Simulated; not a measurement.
Geometry relaxation, with input and output: Hf8O17 (charge −2) (part 2 of 4)

Continued. System: Hf8O17 (defect cell, 25 atoms in the cell, total charge −2). Method: DFT PBE, scalar-relativistic, plane waves, PAW, no spin polarisation; cutoff 420 eV, 2×2×2 k-mesh, Gaussian smearing of 0.02 eV. The structure derives from a Materials Project entry. It belongs to a series of runs on one base structure; here: O_i, charge -2, atoms relaxed at the host's cell.

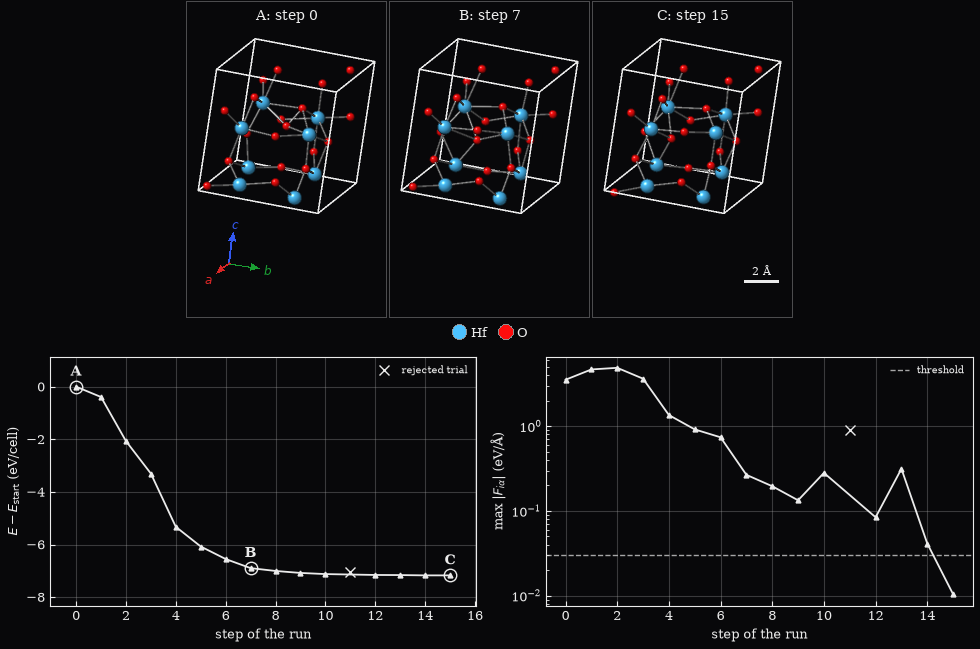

Frames of the relaxation (ball-and-stick view of the cell of the calculation (origin shifted), seen slightly off an axis) above the curves, on which the letters mark them (the first geometry is step 0 here and step 1 in the log).

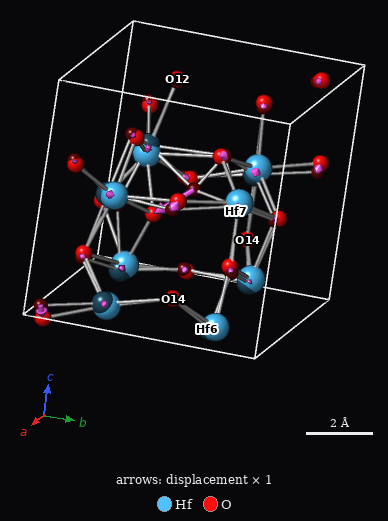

Start (faint) and end (solid) with the displacements as pink arrows, at true length (ball-and-stick view of the cell of the calculation (origin shifted), seen slightly off an axis). Over 15 geometry steps the energy falls by 7.174 eV per cell of the calculation. The largest force component goes from 3.5 to 0.01 eV/Å. The line search rejected the trial step at point 11 (counted from 0) and went back. The atom that moves furthest is O25 (1.46 Å). Largest moves by element: O 1.46 Å, Hf 0.34 Å. The cell stays as it was. Among the contacts that change: Hf3–O25 3.411 → 2.041 Å, Hf6–O21 3.467 → 2.142 Å, Hf5–O21 2.143 → 3.438 Å, O16–O25 1.429 → 2.723 Å. New near contacts form: Hf3–O25 (3.41 → 2.04 Å), Hf5–O25 (3.18 → 2.16 Å), Hf6–O21 (3.47 → 2.14 Å). Near contacts open: Hf5–O21 (2.14 → 3.44 Å), O16–O25 (1.43 → 2.72 Å). Among the angles that change: Hf2–O21–Hf3 138.8° → 108.9°, Hf4–O16–Hf6 116.5° → 99.9°, O15–Hf5–O19 100.6° → 116.3°. (Atoms are counted from 1 in the order of the input.)

```
SCF converged after 6 iterations
Free energy (F): -135426.141163 eV
Harris-Foulkes:  -135426.141163 eV  (|F-HF|=4.25e-9)
Internal energy: -135426.141163 eV  (E = F + TS)
E sigma→0 (E₀):  -135426.141163 eV
Fermi energy:    16.443653 eV
--- Per-component energies (eV) ---
  E_band       = 32.863338
  E_kinetic    = 6392.117254
  E_local      = -49058.598553  (includes V_loc(G=0)·N_el)
  E_nonlocal   = -9122.562665
  E_hartree    = 22400.144011
  E_xc         = -3677.180314
  E_vxc        = -3760.160520  (∫ρ·V_xc dr)
  E_paw        = -58111.617882  (= ΣΔE_a)
  E_vpaw       = 10781.747372  (= ΣTr[D̂ρ^β])
  E_aug_tail   = 0.042318  (compensation charges beyond the density's cutoff)
  E_ewald      = -44248.485332
  E_smearing   = -0.000000  (= −TS)
  E_closure    = 0.000000  (closes the sum)
  E_deformation_potential = -46.231301  (in the stress; not in F)
  Σ components = -135426.141163   (vs F -135426.141163, Δ=0.00e0)
--- Forces (eV/Å), atoms counted from 1 ---
  atom   1  Hf    -0.00407311    -0.00213883    -0.00451757
  atom   2  Hf     0.00176120     0.00374971    -0.00118851
  atom   3  Hf    -0.00142554     0.00070192     0.00151846
  atom   4  Hf    -0.00252006    -0.00584840     0.00133488
  atom   5  Hf    -0.00205626    -0.00024726    -0.00531166
  atom   6  Hf    -0.00248311    -0.00615990    -0.00264516
  atom   7  Hf    -0.00298878     0.00515392     0.00697407
  atom   8  Hf     0.01039448     0.00448293    -0.00098971
  atom   9  O      0.00424183     0.00113540    -0.00137982
  atom  10  O     -0.00177295    -0.00071930     0.00129248
  atom  11  O      0.00176242     0.00149787     0.00100927
  atom  12  O      0.00017000    -0.00031131    -0.00284335
  atom  13  O      0.00058408     0.00068915     0.00187781
  atom  14  O     -0.00025489     0.00055242     0.00331389
  atom  15  O     -0.00037237     0.00117346    -0.00250202
  atom  16  O     -0.00044434    -0.00089363    -0.00075071
  atom  17  O      0.00031240    -0.00251618     0.00144230
  atom  18  O     -0.00097811     0.00283009     0.00271710
  atom  19  O     -0.00029666    -0.00224822    -0.00104335
  atom  20  O     -0.00058384    -0.00271689     0.00142087
  atom  21  O     -0.00143232    -0.00027167     0.00230157
  atom  22  O      0.00267498    -0.00133534     0.00531530
  atom  23  O     -0.00090151    -0.00107701    -0.00343982
  atom  24  O      0.00080208    -0.00109500    -0.00284526
  atom  25  O     -0.00013334     0.00569357    -0.00110003
  max |Σ_I F_I| component: 8.15e-5 eV/Å
--- Charged-cell corrections in eV (Makov–Payne, q = -2.000 e, ε = [[21.711, 0.000, 1.580], [0.000, 19.871, 0.000], [1.580, 0.000, 16.401]]) ---
  F (periodic)     = -135426.141163  (uncorrected; the corrections below are reported, never added to it)
  E_corr1          = +0.657358  (monopole, q²α_M/2ε̄L, of the cell on which ε is isotropic)
  F Makov-Payne    = -135425.483805  (F + E_corr1; no measured alignment; for a localised charge, not one spread in a band: unchecked)
  no potential alignment in this run, which stands beside a crystal: run the host's input off dft write-host-input, and read the two finished runs by dft place-levels (neither reads a slab, a wire or a sheet, whose cell leaves a vacuum)
--- Band table (eV) ---
  k-point 0: bands = ["-46.6184", "-46.6152", "-46.5935", "-46.5305", "-46.4682", "-46.4649", "-46.4238", "-46.3164", "-15.5607", "-15.5387", "-15.5131", "-15.4927", "-15.4635", "-15.4618", "-15.4363", "-15.4098", "-15.3741", "-15.3586", "-15.3247", "-15.3033", "-15.2765", "-15.2476", "-15.2286", "-15.1932", "-15.1825", "-15.1441", "-15.1316", "-15.1257", "-15.0810", "-15.0711", "-15.0094", "-14.9423", "-3.3105", "-3.2770", "-3.1207", "-2.9580", "-2.6595", "-2.5525", "-2.4966", "-2.4541",
      "-2.3867", "-2.3532", "-2.2396", "-2.1777", "-2.1318", "-1.9755", "-1.8790", "-1.7763", "-1.4781", "3.5278", "3.5306", "3.5341", "3.5367", "3.5408", "3.5421", "3.5475", "3.5489", "3.5535", "3.5550", "3.5595", "3.5622", "3.5628", "3.5664", "3.5747", "3.5771", "3.5804", "3.5839", "3.5960", "3.5996", "3.6051", "3.6126", "3.6216", "3.6357", "3.6374", "3.6466", "3.6661", "3.6675", "3.6711", "3.6730", "3.6784",
      "3.6825", "3.6875", "3.6920", "3.6967", "3.7024", "3.7065", "3.7100", "3.7156", "3.7198", "3.7211", "3.7283", "3.7356", "3.7401", "3.7420", "3.7448", "3.7582", "3.7608", "3.7754", "3.8214", "3.8242", "3.8452", "3.8605", "3.8706", "3.8803", "3.8866", "8.9613", "9.1496", "9.2035", "9.2934", "9.4573", "9.6357", "9.6560", "9.7706", "9.8207", "9.8620", "9.9569", "10.0631", "10.2070", "10.2944", "10.4689",
      "10.5881", "10.7349", "10.8101", "10.9062", "11.0654", "11.0831", "11.2988", "11.3567", "11.4245", "11.5858", "11.7606", "11.8075", "11.8661", "12.0098", "12.0768", "12.1746", "12.2232", "12.3653", "12.4506", "12.5845", "12.6795", "12.7469", "12.8082", "12.8505", "12.9098", "13.0425", "13.1140", "13.1763", "13.2917", "13.3480", "13.4228", "13.5276", "13.6632", "13.7748", "14.2719", "14.4797", "18.3620", "18.5838", "18.7446", "18.9596",
      "19.1661", "19.3136", "19.3617", "19.4978", "19.6079", "19.8139", "19.9037", "20.0175", "20.1516", "20.2836", "20.4421", "20.5133", "20.7089", "20.8350", "20.9893", "21.2102", "21.3343", "21.4404", "21.5816", "21.6753", "21.7679", "21.8916", "21.9683", "22.1517", "22.2942", "22.4779", "22.6579", "22.7319"]
  k-point 1: bands = ["-46.6189", "-46.6146", "-46.5935", "-46.5305", "-46.4682", "-46.4649", "-46.4238", "-46.3163", "-15.5705", "-15.5659", "-15.5508", "-15.5120", "-15.4855", "-15.4647", "-15.4410", "-15.3890", "-15.3435", "-15.3307", "-15.3072", "-15.2800", "-15.2712", "-15.2564", "-15.2133", "-15.1944", "-15.1782", "-15.1505", "-15.1386", "-15.1239", "-15.0852", "-15.0677", "-15.0036", "-14.9393", "-3.6642", "-3.2820", "-2.8833", "-2.7884", "-2.7394", "-2.6504", "-2.5521", "-2.4886",
      "-2.3765", "-2.2380", "-2.2061", "-2.1464", "-2.0653", "-2.0007", "-1.8535", "-1.7815", "-1.4884", "3.5259", "3.5299", "3.5335", "3.5369", "3.5413", "3.5443", "3.5471", "3.5488", "3.5523", "3.5579", "3.5596", "3.5616", "3.5633", "3.5658", "3.5708", "3.5782", "3.5828", "3.5863", "3.5963", "3.5992", "3.6066", "3.6122", "3.6220", "3.6344", "3.6375", "3.6472", "3.6667", "3.6680", "3.6713", "3.6722", "3.6780",
      "3.6823", "3.6874", "3.6936", "3.6979", "3.7027", "3.7054", "3.7094", "3.7165", "3.7187", "3.7231", "3.7283", "3.7354", "3.7398", "3.7423", "3.7439", "3.7581", "3.7605", "3.7787", "3.8212", "3.8250", "3.8454", "3.8601", "3.8720", "3.8786", "3.8883", "8.9846", "9.0887", "9.1795", "9.2275", "9.3031", "9.5953", "9.6478", "9.6872", "9.7698", "9.8733", "9.9982", "10.1503", "10.2495", "10.3276", "10.4144",
      "10.5218", "10.6524", "10.8053", "10.8864", "11.0734", "11.1553", "11.2617", "11.3677", "11.5800", "11.6210", "11.8295", "11.9105", "11.9938", "12.0588", "12.1118", "12.2034", "12.2680", "12.3824", "12.4850", "12.5737", "12.6156", "12.6877", "12.7818", "12.8720", "13.0007", "13.0609", "13.1160", "13.1591", "13.2471", "13.3784", "13.4644", "13.5629", "13.6395", "13.7176", "14.2262", "14.4538", "18.3485", "18.6120", "18.7651", "18.8921",
      "19.1983", "19.2420", "19.3432", "19.4897", "19.6687", "19.7417", "19.8754", "19.9703", "20.1411", "20.2510", "20.3378", "20.4497", "20.7612", "20.8662", "20.9781", "21.0949", "21.2661", "21.3388", "21.5811", "21.6480", "21.7626", "21.8711", "21.9925", "22.1560", "22.2391", "22.3709", "22.5168", "22.7025"]
  k-point 2: bands = ["-46.6184", "-46.6152", "-46.5935", "-46.5305", "-46.4681", "-46.4650", "-46.4238", "-46.3163", "-15.6011", "-15.5599", "-15.5207", "-15.5027", "-15.4731", "-15.4561", "-15.4410", "-15.3938", "-15.3794", "-15.3450", "-15.3131", "-15.2757", "-15.2613", "-15.2444", "-15.2265", "-15.1979", "-15.1694", "-15.1537", "-15.1325", "-15.1145", "-15.0872", "-15.0694", "-15.0121", "-14.9325", "-3.6696", "-3.2580", "-2.9175", "-2.7999", "-2.7350", "-2.6343", "-2.5531", "-2.3723",
      "-2.3519", "-2.2863", "-2.2073", "-2.1839", "-2.1054", "-1.9852", "-1.9171", "-1.7674", "-1.4675", "3.5278", "3.5309", "3.5345", "3.5372", "3.5411", "3.5434", "3.5473", "3.5492", "3.5543", "3.5547", "3.5593", "3.5620", "3.5634", "3.5649", "3.5748", "3.5764", "3.5816", "3.5837", "3.5963", "3.5987", "3.6065", "3.6109", "3.6218", "3.6352", "3.6383", "3.6461", "3.6651", "3.6675", "3.6709", "3.6725", "3.6785",
      "3.6833", "3.6873", "3.6924", "3.6970", "3.7017", "3.7066", "3.7106", "3.7165", "3.7185", "3.7225", "3.7297", "3.7361", "3.7392", "3.7421", "3.7443", "3.7576", "3.7595", "3.7801", "3.8210", "3.8246", "3.8453", "3.8604", "3.8698", "3.8793", "3.8855", "9.0353", "9.1297", "9.1680", "9.2070", "9.3028", "9.5232", "9.5915", "9.7116", "9.8676", "10.0047", "10.0368", "10.1500", "10.3131", "10.3943", "10.5049",
      "10.5527", "10.6550", "10.7147", "10.7850", "11.0444", "11.0907", "11.2678", "11.4137", "11.5613", "11.5806", "11.7279", "11.8714", "11.9803", "12.0706", "12.1241", "12.2090", "12.3540", "12.3844", "12.4696", "12.5037", "12.5493", "12.6473", "12.7066", "12.7924", "12.8300", "13.0156", "13.1135", "13.1708", "13.2733", "13.3716", "13.4405", "13.5932", "13.6754", "13.7423", "14.4144", "14.5388", "18.4064", "18.5848", "18.8175", "18.9989",
      "19.0969", "19.2726", "19.3688", "19.4982", "19.5660", "19.8296", "19.9800", "20.0338", "20.1233", "20.2133", "20.4399", "20.5554", "20.6987", "20.8052", "20.9282", "21.0062", "21.1161", "21.4202", "21.5543", "21.6856", "21.7699", "21.9069", "21.9530", "22.1389", "22.3274", "22.4493", "22.5663", "22.7099"]
  k-point 3: bands = ["-46.6189", "-46.6147", "-46.5935", "-46.5305", "-46.4681", "-46.4650", "-46.4238", "-46.3163", "-15.6057", "-15.5738", "-15.5586", "-15.5342", "-15.4902", "-15.4715", "-15.4284", "-15.3921", "-15.3358", "-15.3114", "-15.2995", "-15.2759", "-15.2553", "-15.2368", "-15.2215", "-15.1909", "-15.1702", "-15.1566", "-15.1350", "-15.1181", "-15.0911", "-15.0667", "-15.0053", "-14.9304", "-3.8558", "-3.1366", "-2.9856", "-2.8763", "-2.7334", "-2.6135", "-2.5145", "-2.3961",
      "-2.3227", "-2.2448", "-2.2074", "-2.1167", "-2.0773", "-1.9804", "-1.8777", "-1.7749", "-1.4749", "3.5262", "3.5302", "3.5341", "3.5373", "3.5412", "3.5444", "3.5477", "3.5491", "3.5535", "3.5572", "3.5591", "3.5619", "3.5628", "3.5656", "3.5713", "3.5784", "3.5824", "3.5860", "3.5963", "3.5994", "3.6064", "3.6123", "3.6208", "3.6344", "3.6383", "3.6470", "3.6655", "3.6678", "3.6707", "3.6720", "3.6790",
      "3.6825", "3.6876", "3.6936", "3.6968", "3.7043", "3.7059", "3.7108", "3.7165", "3.7190", "3.7211", "3.7307", "3.7359", "3.7396", "3.7401", "3.7446", "3.7572", "3.7594", "3.7841", "3.8212", "3.8248", "3.8455", "3.8605", "3.8712", "3.8779", "3.8858", "8.7032", "8.8691", "9.0850", "9.3912", "9.5092", "9.5624", "9.6802", "9.7249", "9.8231", "9.9473", "10.0761", "10.2007", "10.3571", "10.4720", "10.4799",
      "10.6321", "10.7414", "10.8114", "10.9390", "11.0228", "11.1146", "11.1983", "11.2476", "11.3841", "11.5592", "11.6179", "11.7037", "11.8472", "11.9903", "12.0728", "12.1680", "12.2342", "12.4366", "12.4738", "12.5628", "12.6313", "12.7793", "12.8444", "12.9316", "13.0372", "13.0686", "13.1182", "13.1793", "13.2834", "13.3783", "13.4916", "13.5945", "13.6842", "13.8347", "14.4132", "14.5097", "18.4413", "18.6451", "18.7090", "18.8954",
      "19.0408", "19.1971", "19.3540", "19.4406", "19.6297", "19.7671", "19.8159", "19.9851", "20.1028", "20.2855", "20.4764", "20.5398", "20.6651", "20.7932", "20.9326", "21.0726", "21.1654", "21.3260", "21.4588", "21.5175", "21.6725", "21.8409", "21.9745", "22.0922", "22.2057", "22.4322", "22.5091", "22.6083"]
```

Run time: the PBE relaxation behind this (25 atoms in its input) took 93 s (wall time) on 8 threads of Arm Neoverse V2, with a peak memory of 1.4 GiB. The command was `dft run input.yaml --threads 8 --pin off --max-ram 16384MiB --backend cpu --events-out ev --progress --plain --runs-dir out`. The machine was shared, so the time is rough. The program was a development build.
